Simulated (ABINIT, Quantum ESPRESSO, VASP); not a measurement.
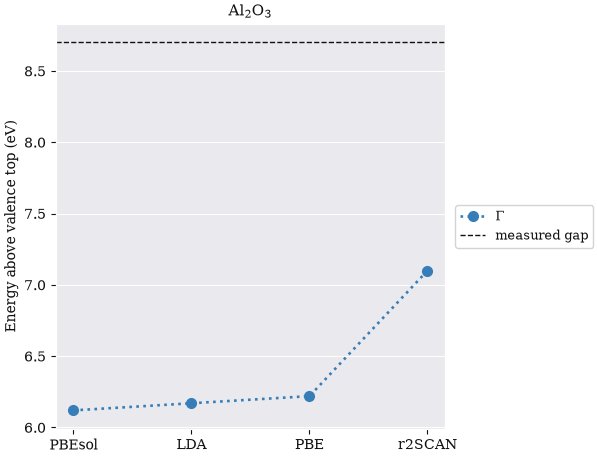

Lowest conduction level at Γ, counted from the valence-band top at Γ, by several methods on one cell of corundum-type Al₂O₃, space group R-3c (No. 167), 10 atoms in the primitive cell; a = 4.760 Å, c = 12.996 Å (hexagonal axes). All runs are without spin-orbit coupling and carry no moments. The cell is at 7 GPa in PBE. The dashed line is the measured gap, 8.70 eV (doi:10.1038/s41467-018-03885-7).

**How far does each method lie from the measured gap?**

The misses are −2.58 eV for PBEsol, −2.53 eV for LDA, −2.48 eV for PBE and −1.60 eV for r2SCAN. r2SCAN is closest on these settings. The measured value also holds zero-point and thermal shifts, which these runs lack.

**How do the methods rank at Γ?**

From low to high: PBEsol 6.12, LDA 6.17, PBE 6.22, r2SCAN 7.10 eV. Too close to rank are PBEsol against LDA (different programs, potentials, meshes and cutoffs) and LDA against PBE (different potentials, meshes and cutoffs).

```
method           program  Γ (eV)
PBEsol  Quantum ESPRESSO    6.12
   LDA              VASP    6.17
   PBE              VASP    6.22
r2SCAN            ABINIT    7.10
```

Settings. PBEsol: GBRV 1.5 PBEsol, 7×7×7 k mesh, 612 eV cutoff, Fermi-Dirac smearing of 0.05 eV (Quantum ESPRESSO). LDA: VASP PAW LDA potentials, release 64 (Al, O), 8×8×8 k mesh, 800 eV cutoff, Gaussian smearing of 0.01 eV (VASP). PBE: VASP PAW PBE potentials, release 64 (Al, O), 7×7×7 k mesh, 520 eV cutoff, Gaussian smearing of 0.013 eV (VASP 6.6.1). r2SCAN: JTH PAW PBE v2.0, 4×4×4 k mesh, 762 eV cutoff, Fermi-Dirac smearing of 0.05 eV (ABINIT 10.8.3 (patched build)).

These are four of the 8 methods that were run on this cell. The runs come from different programs and meshes, which adds differences of its own. LDA, GGA and most meta-GGA functionals understate gaps. r2SCAN: the PAW data sets were made with another functional.

Timing (inputs of 10 atoms), wall time: PBEsol single point in Quantum ESPRESSO, 72 s on 2 MPI ranks. Time covers all that its run computed. The hosts were shared with other jobs. The version of Quantum ESPRESSO was 7.5.
